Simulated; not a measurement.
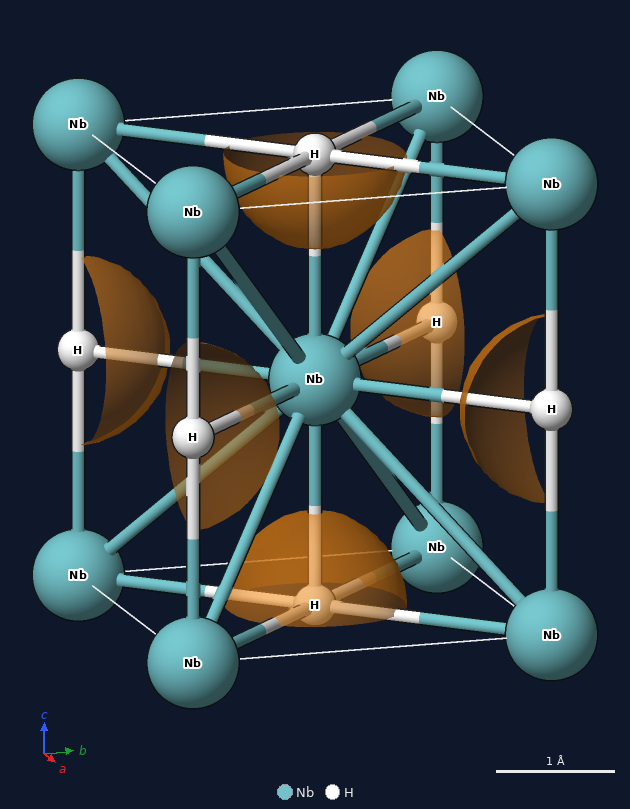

*NbH. Density of the Kohn–Sham states from −10.3 to −5.4 eV about the Fermi level (a separate group of bands), scaled to one electron a cell: orange surface at 0.1 1/Å³, in the conventional cell seen slightly off an axis.*

Space group I4/mmm; the calculation finds a residual pressure of about −3 GPa at this fixed cell. The cell comes from a database of computed structures, not from a measurement.

Level of theory: DFT r2SCAN, scalar-relativistic, plane waves, PAW.

The plotted fields are those of the smooth pseudo-waves, so they aren't physical inside the PAW spheres.

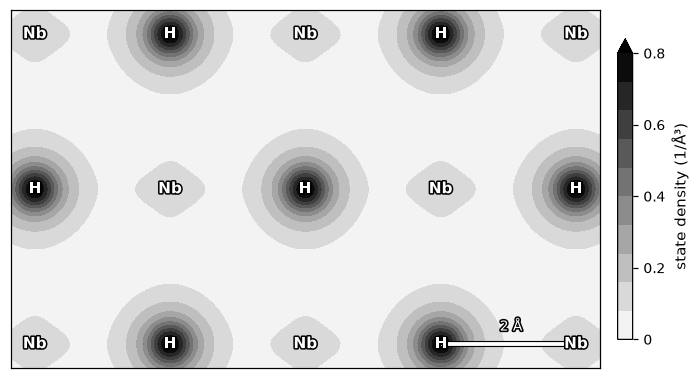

Also shown: a map on the (110) plane of the conventional cell.

**What is the character of these states?**

Projected on a minimal set of atomic orbitals (Löwdin), they are H 1s (50 %), Nb 4d (35 %) and Nb 5s (15 %).
- In space (atomic cells sized by Bader volumes) the density divides as H about 55 % and Nb about 45 %.
- The group holds 2 electrons when full, in the cell of the calculation (2 atoms).

Cost: of two timed runs behind this (inputs of 2 atoms), the shorter needed 12 s of wall time and the longer 32 s, on one thread of Arm Neoverse N1. Launch command: `dft run input.yaml --threads 1 --pin off --max-ram 2560MiB --backend cpu --events-out ev --progress --plain --runs-dir out`. The hosts were shared with other jobs. The program was a development build.
